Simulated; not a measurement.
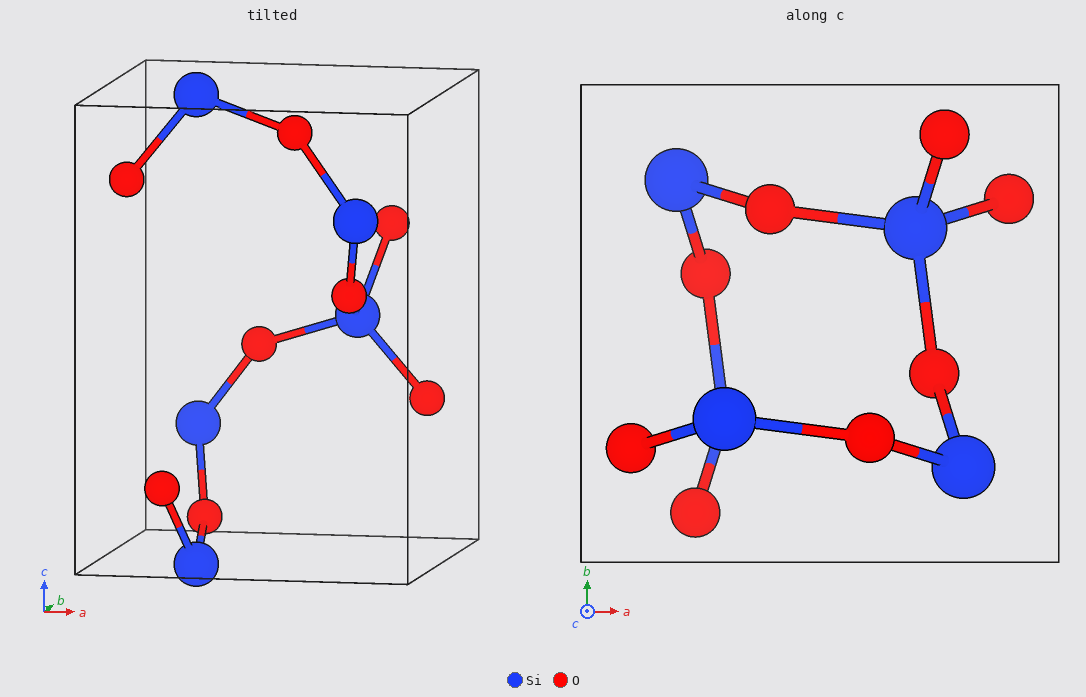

The crystal in a ball-and-stick representation, seen slightly off an axis and along the c axis. Lines trace the edges of the conventional unit cell. Cell: a = 5.03 Å, b = 5.03 Å, c = 7.01 Å, α = 90.00°, β = 90.00°, γ = 90.00°.

About the cell: it is a structure as deposited in the Crystallography Open Database, scaled to 103.7 % of the listed volume, and it is unrelaxed. The program was used for an electronic-structure calculation on it.

Question: Describe the crystal.

Answer: The stoichiometry is SiO2. Space group: P4_12_12 (No. 92). Lattice: primitive tetragonal. Cell content 4 Si, 8 O; Z = 4. About every Si there are four O in a tetrahedral arrangement at about 1.6 Å. Around each O lie two Si in a bent arrangement at about 1.6 Å. The bonds build a three-dimensional framework.

Results below were computed with DFT, PAW plane waves, PBEsol; the settings were E_cut = 420 eV, a 5×5×4 k-point grid, Fermi-Dirac smearing of 0.1 eV, no spin polarisation.

Question: What is the electronic character?

Answer: An insulator at this level, with a gap of 5.54 eV on the k-mesh.

Question: What are the atomic charges by Bader's partition?

Answer: Si +3.29 e; O -1.64 e.

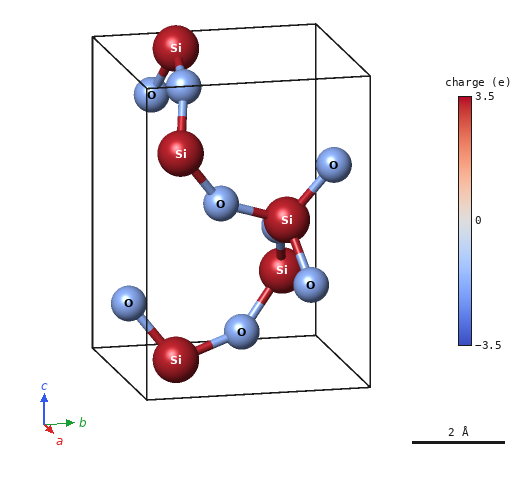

The atoms coloured by those charges. The run's cell of 12 atoms is drawn.

Question: Is this the optimised geometry for these settings?

Answer: No. The largest force is 0.07 eV/Å, on Si. The pressure is -1.0 GPa, so the cell would contract.

Timing: the run behind this (12 atoms in its input) took 3.2 min of wall time on one thread (processor not recorded). The program was a development build.
